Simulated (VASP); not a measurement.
System: zincblende ZnSe, space group F-43m (No. 216), 2 atoms in the primitive cell; cubic a = 5.668 Å. Starting point: PBEsol, VASP PAW PBE potentials, release 64 (Zn_GW, Se_GW), no spin polarisation, no spin-orbit coupling, 4×4×4 k mesh, 450 eV cutoff, Gaussian smearing of 0.01 eV (VASP 6.6.1). Many-body step: G0W0 with cutoff of the response function 80 eV, empty bands 44, GW iterations 1 and frequency points 50.

In PBEsol the smallest gap over these k points is 1.14 eV, with direct gaps of 1.15 eV at Γ, 3.30 eV at L and 5.03 eV at X.

**What does G0W0 give?**

Over the k points that were corrected, the smallest gap goes from 1.14 eV in PBEsol (direct at Γ) to 2.36 eV in G0W0 (direct at Γ), a change of +1.22 eV (+106 %). Counted from the valence top, the lowest empty level moves by +1.22 eV at Γ, +1.13 eV at L and +0.68 eV at X; over the 8 points that were corrected the shifts run from +0.68 to +1.22 eV: a spread of 0.54 eV on a mean of 1.00 eV, so one scissor shift doesn't describe this level. The top filled level also moves against the valence top, by −0.08 eV at X. The quasiparticle weight (renormalisation factor) lies between 0.73 and 0.78 for the top filled and first empty levels.

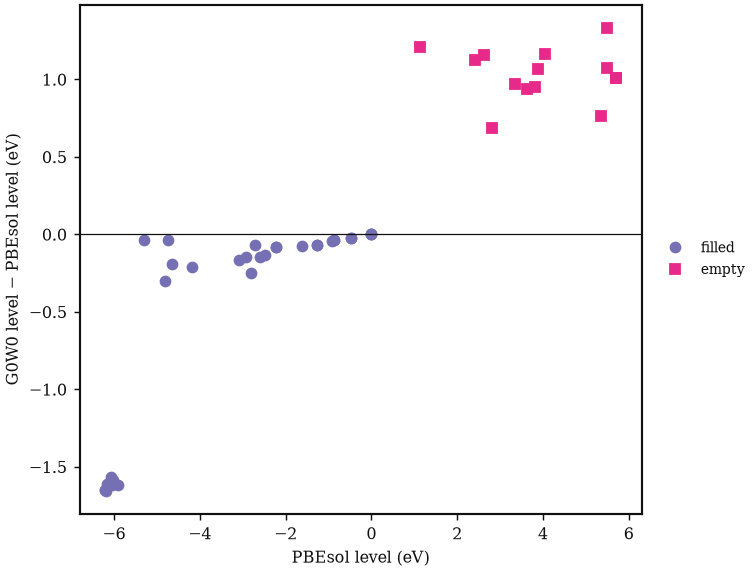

Change of each level from PBEsol to G0W0 against its PBEsol energy, both sets counted from their own valence top. Levels over 8 eV under the top or 5 eV above the conduction bottom aren't drawn.

| k point | PBEsol direct gap (eV) | G0W0 direct gap (eV) |
| --- | --- | --- |
| Γ | 1.15 | 2.36 |
| L | 3.30 | 4.46 |
| X | 5.03 | 5.80 |

The k mesh is coarse (spacing up to 0.48 Å⁻¹), so the values aren't converged. Bands, screening cutoff and mesh are small and nothing is extrapolated, so the quasiparticle values aren't converged. The PAW data sets were made with another functional. Spin-orbit coupling is left out, which matters for Se.

Timing: the VASP run behind this (2 atoms in its input) took 21 s of wall time on 8 MPI ranks of Intel Xeon Platinum 8488C (Sapphire Rapids). The command was `mpirun -np 8 vasp_std > vasp.out`. The host was shared with other jobs, which can slow a run.
